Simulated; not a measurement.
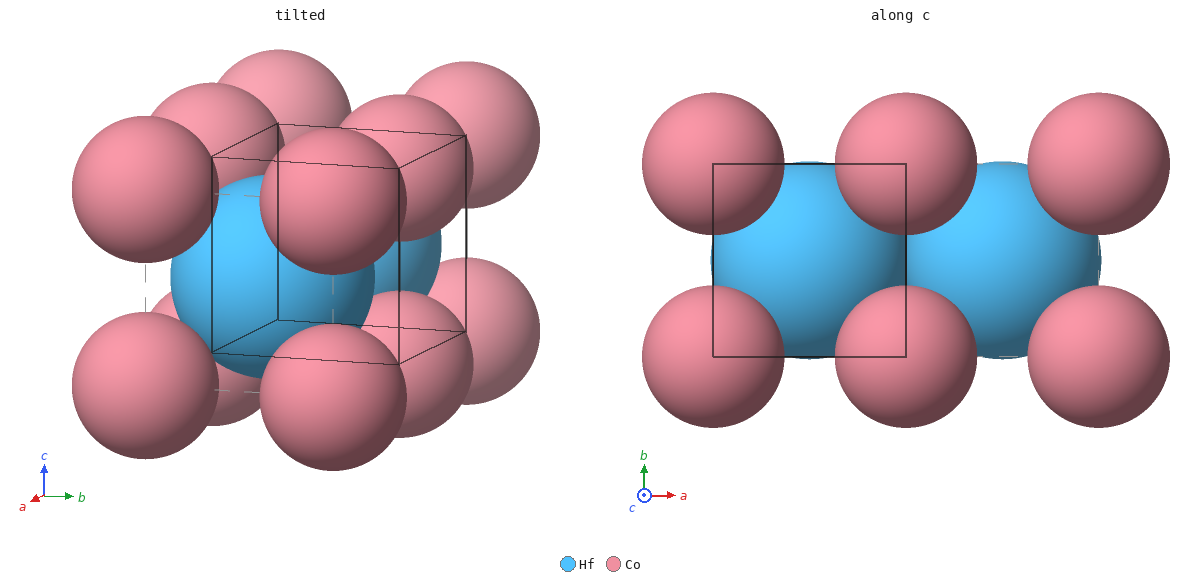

Space-filling drawing of the structure, looking slightly off an axis and along the c axis. The solid box is one conventional unit cell, and 2×1×1 cells are shown.

Describe this structure.

The structure is one of HfCo. Space group: Pm-3m (No. 221). Lattice: primitive cubic. Prototype: caesium chloride (CsCl, B2) type. In the cell are 1 Hf, 1 Co, which makes 1 formula unit. Hf is coordinated by eight Co in a cubic arrangement. Each Co has eight Hf in a cubic arrangement. Some metal-metal contacts may not be counted.

It goes back to a structure as deposited in the Crystallography Open Database. The cell was then strained or its atoms displaced on purpose. The program was used for an electronic-structure calculation on it.

At this level of theory the cell isn't at rest (stretched, at -24 GPa), so its distances can differ from those at equilibrium, the more so the softer the solid.

Run time: the run behind this (2 atoms in its input) needed 2.1 s of wall time on one thread of Arm Neoverse V1, with a peak memory of 0.32 GiB. The host was shared, so the time is rough. The program was a development build.
